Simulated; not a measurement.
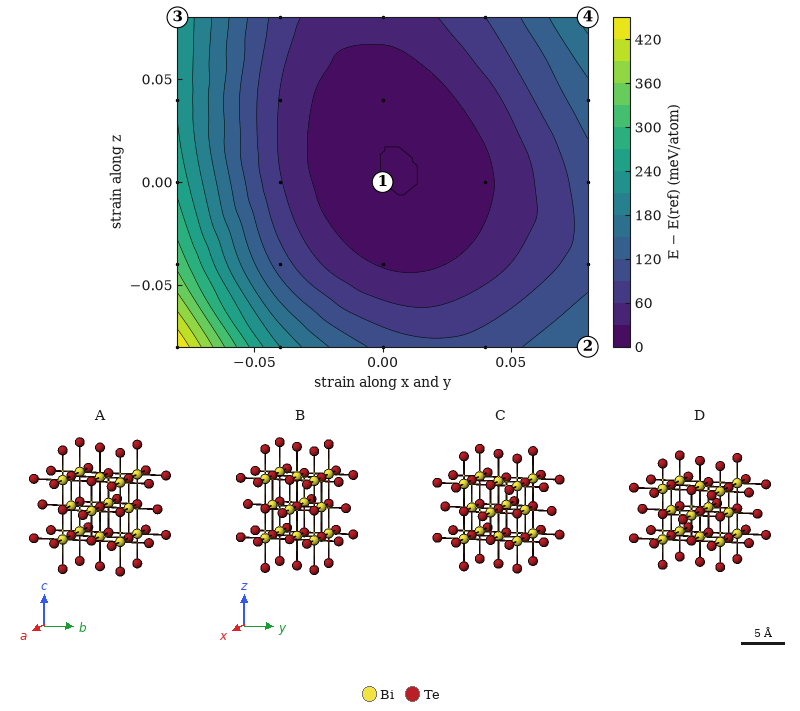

Solid BiTe (Fm-3m): the cell is strained equally along x and y and separately along z, with the atoms kept at their fractional coordinates. x, y and z are the Cartesian axes of the input. The map is interpolated between the computed points (dots). The frames are shuffled; each belongs to one numbered point. A ball-and-stick model of the conventional cell (4 times the calculation's cell), seen slightly off an axis. Lengths and directions refer to the drawn axes.

Level of theory: DFT PBE, scalar-relativistic, plane waves, PAW. Set-up: plane-wave cutoff 420 eV; k-point mesh 14 × 14 × 14; occupations gaussian; smearing width 0.15 eV; no spin polarisation. Energies (free energies at the smearing named) are counted from the cell as listed in its source, which wasn't relaxed.

> Which frame belongs to which numbered point?

Point 1 is frame C, at (0.000, 0.000) and 0 meV/atom; 2 is frame D, at (0.080, −0.080) and 156 meV/atom; 3 is frame B, at (−0.080, 0.080) and 237 meV/atom; 4 is frame A, at (0.080, 0.080) and 191 meV/atom. In pairs of (strain along x and y; strain along z): the lowest computed point lies at (0.000, 0.000) (0 meV/atom), the highest at (−0.080, −0.080) (449 meV/atom). The valley is tilted: raising the in-plane strain is made harder by raising the strain along z. Over the ranges scanned the energy rises more along the first axis, the in-plane strain. The pressure runs from −6.1 GPa at (0.080, 0.080) to 23.0 GPa at (−0.080, −0.080).

Cost: 23 of the runs behind this (PBE single point; inputs of 2 atoms) took 2 to 25 s of wall time each (median 15 s), on one thread of AMD EPYC 7R43 (Zen 3) or AMD EPYC 9R45 (Zen 5). Launch command: `dft run input.yaml --threads 1 --pin off --max-ram 2560MiB --backend cpu --events-out ev --progress --plain --runs-dir out`. The hosts were shared with other jobs. The program was a development build.
